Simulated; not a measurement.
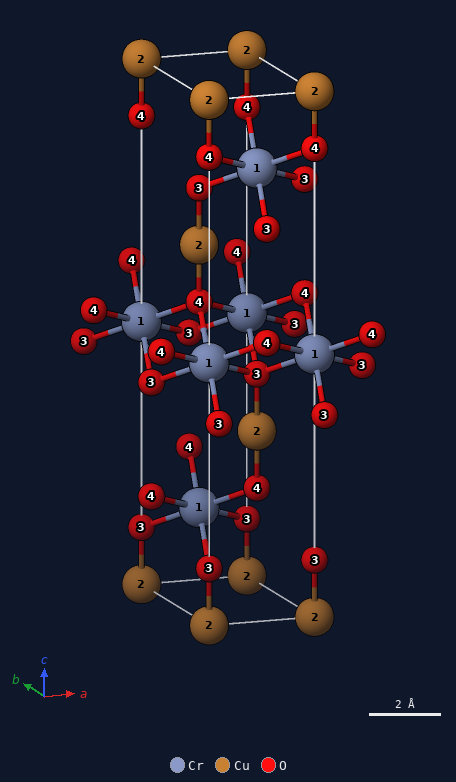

Figure 1. The structure (ball-and-stick view of the cell 3 times as large as that of the calculation, set on its symmetry axes, seen at an oblique angle; bonded neighbours outside the cell are drawn too; atoms are numbered from 1 in the order of the input). An atom can appear more than once, as a periodic image. Near neighbours in the periodic cell (some may lie outside the picture): Cr has 6 O at 2.00 Å; Cu has 2 O at 1.86 Å; O has 3 Cr at 2.00 Å and 1 Cu at 1.86 Å.

# Single-point calculation, with input and output: CrCuO2 (part 1 of 2)

The run: single-point calculation of CrCuO2 (R-3m, 4 atoms in the cell). Method and program: DFT, PBE, plane waves, PAW, spin-orbit coupling.

The structure derives from an entry of the Crystallography Open Database. Figures and captions count atoms from 1; the log counts them from 0 in places.

## Output
```
Warning: basis.ecutwfc = 349.6663132609458 eV is below the records' recommended 420 eV, and the density's cutoff is lower with it unless basis.ecutrho_ratio is high enough to keep the records' density cutoff: compare with a run at a higher cutoff
Warning: basis.ecutrho_ratio = 4 (ecutrho = 1398.6652530437832 eV) is below the records' recommended 1680 eV
Warning: output.stress: scf.convergence.dr2_threshold = 1e-7 eV (the SCF's general default) is looser than the 4e-10 eV advised for a printed stress (1e-10 eV for each atom of the cell: 4). What an SCF threshold leaves in a stress goes as its square root, and in the free energy as the threshold itself, and one threshold admits the most on a small cell: of the crystals measured, under no hybrid functional and no lock of the moments, on runs that ended without the residual-converged pass, on stresses that held no estimate of that error, the worst erred by over 100 MPa in a component at 1e-7 eV an atom and by under 5 at 1e-10. Set scf.convergence.dr2_threshold to 4e-10 eV or tighter. The threshold is an SCF's pass mark: one that does not reach it within its budget of iterations ends unconverged, or closes short of it on a stop that the run arms, and scf.convergence.dr2_threshold's page says what that costs each kind of run
basis.fft_grid_basis auto: the FFT boxes are laid along the combinations [[1, -1, 0], [0, 1, 0], [0, -1, 1]] of the cell's own vectors, 3.013, 5.962 and 3.013 Å long. The dense box has 20×40×20 points. Along the cell's own vectors, as sized, it would have 40×40×40, 4.00 times as many. Of the 6 symmetry operations that the crystal satisfies within crystal.symmetry.tolerance (time reversal apart; of a slab, those that keep its plane) the dense box along the cell's own vectors carries 6, and the one as laid loses 4 of those. basis.fft_grid_basis: typed keeps the cell's own vectors: state it where this run's energies or levels are differenced outside the engine with another run's, or held beside a run that keeps those vectors. Those combinations have planes normal to reciprocal vector 3, as the cell's own vectors have. Each planar average written beside output.write_density, output.write_potential has a row for each plane of the box: 20. The volumetric files lie along those combinations, not along the cell's own vectors: a cube or XSF file states them, and fields.json those of NumPy files.
Engine: dft, aarch64-unknown-linux-gnu
Pseudopotentials: kind: paw_fr
Pseudopotential: Cr, paw_fr, valence charge 14, recommended cutoff 420 eV (normal), Cr.paw#standard-fr
Pseudopotential: Cu, paw_fr, valence charge 19, recommended cutoff 420 eV (normal), Cu.paw#standard-fr
Pseudopotential: O, paw_fr, valence charge 6, recommended cutoff 420 eV (normal), O.paw#standard-fr
Functional definition: PBE
  parameter kappa = 0.804
  parameter beta = 0.06672455060314922
  exchange = pbe_x(kappa = kappa, mu = beta*pi^2/3)
  correlation = pbe_c(beta = beta)
Crystal: 4 atoms, lattice volume = 44.829 Å³
Basis set: ecut = 349.6663132609458 eV, 671 PW (Γ), FFT grids on a1−a2, a2, −a2+a3, exchange–correlation on 40×80×40 points (8 copies of the dense FFT grid, shifted against one another)
Bands: 54, of which v1, the nominal top of the filled ones, is band 45 counted from 1 (44 counted from 0)
Symmetry: 6 space group operations + 6 with time reversal
Magnetic group: BNS 166.101 (UNI 1331), of the structure as read, at distance tolerance 3.6e-5 Å
k-points: 110 of 1000 (time reversal used)
Projection manifold: j_resolved (fully-relativistic pseudo-atomic orbitals)
Non-local potential: Cr, projectors of the file, l = 0: 3, l = 1: 4, l = 2: 6, l = 3: 2
Non-local potential: Cu, projectors of the file, l = 0: 3, l = 1: 4, l = 2: 6, l = 3: 2
Non-local potential: O, projectors of the file, l = 0: 2, l = 1: 4, l = 2: 2
PAW form: soft (Blöchl's): semilocal exchange-correlation on the pseudo side does not see the compensation charge
PAW one-centre angular grid: Cr, 590 points (default); XC on 64 Gauss nodes
PAW one-centre angular grid: Cu, 590 points (default); XC on 64 Gauss nodes
PAW one-centre angular grid: O, 110 points (default); XC on 64 Gauss nodes
Initial density: superposition of atomic densities (chi_scale 0.1, normalization cell, long waves kept (reshape's long-wave potential 0.32 eV rms))
Starting moments: Σ|m| = 5 μB on 2 of 4 sites
Initial wavefunctions: pseudopotential atomic-orbital guess
Functional: x = pbe(κ = 0.804, μ = 0.2195149727645171), c = pbe(β = 0.06672455060314922)
SCF iter   1: F=—  HF=-11137.709906 eV  |F-HF|=—  |Δ(HF+E_count)|=         —  Δρ=1.87e-1  dr2=1.41e0  dr2_m=3.60e0  ethr=3.10e-3  |M|=3.00e0 ∫|m|=3.24e0 μB  |m|>n=0.0e0 m-floor=0.0e0 τ_xc=8.7e-12 mc-row=0.0e0  β_m=0.30  ⟨swp⟩=7.8  Hψ=27602  notcnv=0  defer=3
preconditioner: auto → none  [insulator: Δε(μ)=0.314 eV  Ē_g=9.049 eV  σ=0.050 eV  W_gap=1.00  n_scr=16 (ndim 8)  ℏωp=29.9 eV  f_vac=0.000  D(μ)=0.00/eV (n_scr^D=0)  ε∞_Penn≈11.9]
SCF iter   2: F=—  HF=-11138.221605 eV  |F-HF|=—  |Δ(HF+E_count)|=   5.12e-1  Δρ=1.27e-1  dr2=1.09e0  dr2_m=1.65e0  ethr=3.10e-3  |M|=3.00e0 ∫|m|=3.28e0 μB  |m|>n=0.0e0 m-floor=0.0e0 τ_xc=1.1e-3 mc-row=0.0e0  β_m=0.30  ⟨swp⟩=2.0  Hψ=9024  notcnv=0  defer=278
SCF iter   3: F=—  HF=-11138.400758 eV  |F-HF|=—  |Δ(HF+E_count)|=   1.79e-1  Δρ=9.69e-2  dr2=1.64e-1  dr2_m=9.64e-1  ethr=2.42e-3  |M|=3.00e0 ∫|m|=3.19e0 μB  |m|>n=0.0e0 m-floor=0.0e0 τ_xc=1.7e-3 mc-row=0.0e0  β_m=0.30  ⟨swp⟩=2.0  Hψ=8956  notcnv=0  defer=234
SCF iter   4: F=—  HF=-11138.612040 eV  |F-HF|=—  |Δ(HF+E_count)|=   2.11e-1  Δρ=6.89e-2  dr2=4.38e-2  dr2_m=4.88e-1  ethr=3.64e-4  |M|=3.00e0 ∫|m|=3.17e0 μB  |m|>n=0.0e0 m-floor=0.0e0 τ_xc=2.2e-3 mc-row=0.0e0  β_m=0.30  ⟨swp⟩=2.1  Hψ=9105  notcnv=0  defer=256
SCF iter   5: F=—  HF=-11138.687503 eV  |F-HF|=—  |Δ(HF+E_count)|=   7.55e-2  Δρ=5.08e-2  dr2=3.77e-3  dr2_m=2.65e-1  ethr=9.72e-5  |M|=3.00e0 ∫|m|=3.14e0 μB  |m|>n=0.0e0 m-floor=0.0e0 τ_xc=2.7e-3 mc-row=0.0e0  β_m=0.30  ⟨swp⟩=2.0  Hψ=8891  notcnv=0  defer=260
SCF iter   6: F=—  HF=-11138.727485 eV  |F-HF|=—  |Δ(HF+E_count)|=   4.00e-2  Δρ=3.77e-2  dr2=1.97e-3  dr2_m=1.46e-1  ethr=8.38e-6  |M|=3.00e0 ∫|m|=3.12e0 μB  |m|>n=0.0e0 m-floor=0.0e0 τ_xc=3.0e-3 mc-row=0.0e0  β_m=0.30  ⟨swp⟩=2.0  Hψ=11846  notcnv=0  defer=261
SCF iter   7: F=—  HF=-11138.749255 eV  |F-HF|=—  |Δ(HF+E_count)|=   2.18e-2  Δρ=2.78e-2  dr2=2.07e-4  dr2_m=7.92e-2  ethr=4.39e-6  |M|=3.00e0 ∫|m|=3.11e0 μB  |m|>n=0.0e0 m-floor=0.0e0 τ_xc=3.3e-3 mc-row=0.0e0  β_m=0.30  ⟨swp⟩=2.0  Hψ=11085  notcnv=0  defer=263
SCF iter   8: F=—  HF=-11138.761116 eV  |F-HF|=—  |Δ(HF+E_count)|=   1.19e-2  Δρ=2.08e-2  dr2=4.95e-5  dr2_m=4.43e-2  ethr=4.59e-7  |M|=3.00e0 ∫|m|=3.10e0 μB  |m|>n=0.0e0 m-floor=0.0e0 τ_xc=3.6e-3 mc-row=0.0e0  β_m=0.30  ⟨swp⟩=2.0  Hψ=10430  notcnv=0  defer=263
Mixer restart at iter 8: flushing history
spin-set hold released at iteration 8 (site moments contracting): the magnetisation degrees of freedom join the quasi-Newton model from the next iteration; the mixer history was flushed
SCF iter   9: F=—  HF=-11138.767656 eV  |F-HF|=—  |Δ(HF+E_count)|=   6.54e-3  Δρ=1.55e-2  dr2=6.21e-6  dr2_m=2.46e-2  ethr=1.10e-7  |M|=3.00e0 ∫|m|=3.09e0 μB  |m|>n=0.0e0 m-floor=0.0e0 τ_xc=3.8e-3 mc-row=0.0e0  β_m=0.65  ⟨swp⟩=2.9  Hψ=11129  notcnv=0  defer=263
SCF iter  10: F=—  HF=-11138.776122 eV  |F-HF|=—  |Δ(HF+E_count)|=   8.47e-3  Δρ=1.57e-3  dr2=1.03e-3  dr2_m=1.21e-4  ethr=1.38e-8  |M|=3.00e0 ∫|m|=3.07e0 μB  |m|>n=0.0e0 m-floor=0.0e0 τ_xc=4.6e-3 mc-row=0.0e0  β_m=0.57  ⟨swp⟩=3.2  Hψ=16201  notcnv=0  defer=264
SCF iter  11: F=—  HF=-11138.776020 eV  |F-HF|=—  |Δ(HF+E_count)|=   1.02e-4  Δρ=9.30e-4  dr2=3.89e-4  dr2_m=5.79e-5  ethr=1.38e-8  |M|=3.00e0 ∫|m|=3.07e0 μB  |m|>n=0.0e0 m-floor=0.0e0 τ_xc=4.7e-3 mc-row=0.0e0  β_m=0.53  ⟨swp⟩=3.0  Hψ=13947  notcnv=0  defer=268
SCF iter  12: F=—  HF=-11138.775994 eV  |F-HF|=—  |Δ(HF+E_count)|=   2.55e-5  Δρ=4.61e-4  dr2=6.61e-5  dr2_m=2.19e-5  ethr=1.38e-8  |M|=3.00e0 ∫|m|=3.07e0 μB  |m|>n=0.0e0 m-floor=0.0e0 τ_xc=4.8e-3 mc-row=0.0e0  β_m=0.70  ⟨swp⟩=2.8  Hψ=11564  notcnv=0  defer=266
SCF iter  13: F=—  HF=-11138.775572 eV  |F-HF|=—  |Δ(HF+E_count)|=   4.22e-4  Δρ=9.76e-4  dr2=3.52e-4  dr2_m=5.74e-6  ethr=1.38e-8  |M|=3.00e0 ∫|m|=3.06e0 μB  |m|>n=0.0e0 m-floor=0.0e0 τ_xc=4.8e-3 mc-row=0.0e0  β_m=0.70  ⟨swp⟩=3.0  Hψ=12640  notcnv=0  defer=266
SCF iter  14: F=—  HF=-11138.775520 eV  |F-HF|=—  |Δ(HF+E_count)|=   5.23e-5  Δρ=2.30e-4  dr2=2.31e-5  dr2_m=6.11e-7  ethr=1.38e-8  |M|=3.00e0 ∫|m|=3.06e0 μB  |m|>n=0.0e0 m-floor=0.0e0 τ_xc=4.9e-3 mc-row=0.0e0  β_m=0.74  ⟨swp⟩=2.1  Hψ=11200  notcnv=0  defer=266
SCF iter  15: F=—  HF=-11138.775517 eV  |F-HF|=—  |Δ(HF+E_count)|=   3.44e-6  Δρ=5.01e-5  dr2=7.73e-7  dr2_m=4.32e-8  ethr=1.38e-8  |M|=3.00e0 ∫|m|=3.06e0 μB  |m|>n=0.0e0 m-floor=0.0e0 τ_xc=4.9e-3 mc-row=0.0e0  β_m=0.66  ⟨swp⟩=2.0  Hψ=8502  notcnv=0  defer=266
SCF iter  16: F=-11138.775516 eV  HF=-11138.775516 eV  |F-HF|=3.30e-9  |Δ(HF+E_count)|=   1.54e-7  Δρ=3.11e-6  dr2=4.39e-9  dr2_m=1.03e-9  ethr=2.22e-10  |M|=3.00e0 ∫|m|=3.06e0 μB  |m|>n=0.0e0 m-floor=0.0e0 τ_xc=4.9e-3 mc-row=0.0e0  ⟨swp⟩=10.7  Hψ=38269  notcnv=0
SCF 1 converged in 16 iterations: F = -11138.775516 eV  dr2 = 4.39e-9
  greatest PAW one-centre occupation: 1.000 electrons in one spin orbital (limit 2), on the Cu atom at site 1 (counted from 0), in its partial waves of l = 0
```

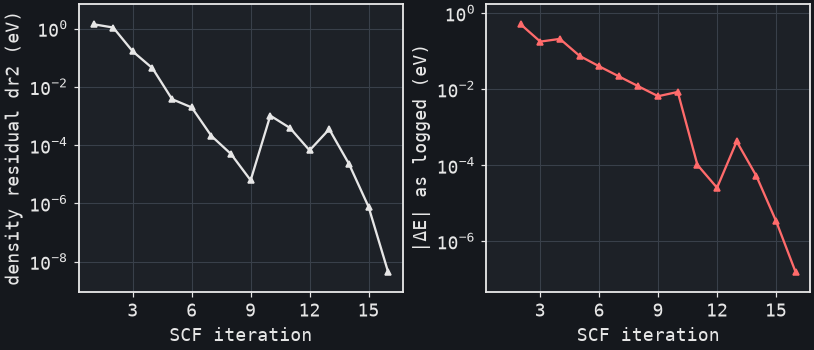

Figure 2. Convergence of the self-consistent field: density residual dr2 and size of the energy change against the SCF iteration. The residual falls unevenly and jumps up by a factor of two or more 2 times on the way down.

```
SCF converged after 16 iterations
Magnetization: |M| = 2.9986 μB,  M = (+0.0000, +0.0000, +2.9986) μB
Absolute magnetization: 3.0700 μB (∫|m|, with the PAW one-centre terms)
  site 0: m = (-0.0000, +0.0000, +2.4245) μB, |m| = 2.4245 μB  (R = 0.83 Å)
  site 1: m = (+0.0000, +0.0000, +0.0071) μB, |m| = 0.0071 μB  (R = 0.77 Å)
  site 2: m = (-0.0000, +0.0000, +0.0012) μB, |m| = 0.0012 μB  (R = 0.77 Å)
  site 3: m = (-0.0000, +0.0000, +0.0012) μB, |m| = 0.0012 μB  (R = 0.77 Å)
Free energy (F): -11138.775516 eV
Harris-Foulkes:  -11138.775516 eV  (|F-HF|=3.30e-9)
Internal energy: -11138.775516 eV  (E = F + TS)
E sigma→0 (E₀):  -11138.775516 eV
Fermi energy:    11.930713 eV
--- Per-component energies (eV) ---
  E_band       = -687.701872
  E_kinetic    = 990.951829
  E_local      = -6983.605549  (includes V_loc(G=0)·N_el)
  E_nonlocal   = 572.119697
  E_hartree    = 2991.857331
  E_xc         = -374.010060
  E_vxc        = -478.242913  (∫ρ·V_xc dr)
  E_paw        = -3180.443133  (= ΣΔE_a)
  E_vpaw       = -772.651095  (= ΣTr[D̂ρ^β])
  E_aug_tail   = 0.008350  (compensation charges beyond the density's cutoff)
  E_ewald      = -5155.653981
  E_smearing   = -0.000000  (= −TS)
  E_closure    = 0.000000  (closes the sum)
  Σ components = -11138.775516   (vs F -11138.775516, Δ=0.00e0)
--- Forces (eV/Å), atoms counted from 1 ---
  atom   1  Cr     0.00000000     0.00000000    -0.00000000
  atom   2  Cu     0.00000000     0.00000000     0.00000000
  atom   3  O      0.00000000    -0.00000000    -0.00312440
  atom   4  O     -0.00000000     0.00000000     0.00312440
  max |Σ_I F_I| component: 4.34e-19 eV/Å
--- Stress (GPa, compression-positive) ---
        0.096085       0.000000       0.000000
        0.000000       0.096085      -0.000000
        0.000000      -0.000000       0.017414
  P = ⅓ Tr σ = 0.0699 GPa (0.699 kbar)
--- Band table (eV; the first three rows and the last of 110) ---
```

Timing: the run behind this (4 atoms in its input) took 29 s (wall time) on 4 threads of Arm Neoverse V2, with a peak memory of 0.8 GiB. Launch command: `dft run input.yaml --threads 4 --pin off --max-ram 7168MiB --backend cpu --events-out ev --progress --plain --runs-dir out`. The host was shared, so the time is rough. The program was a development build.
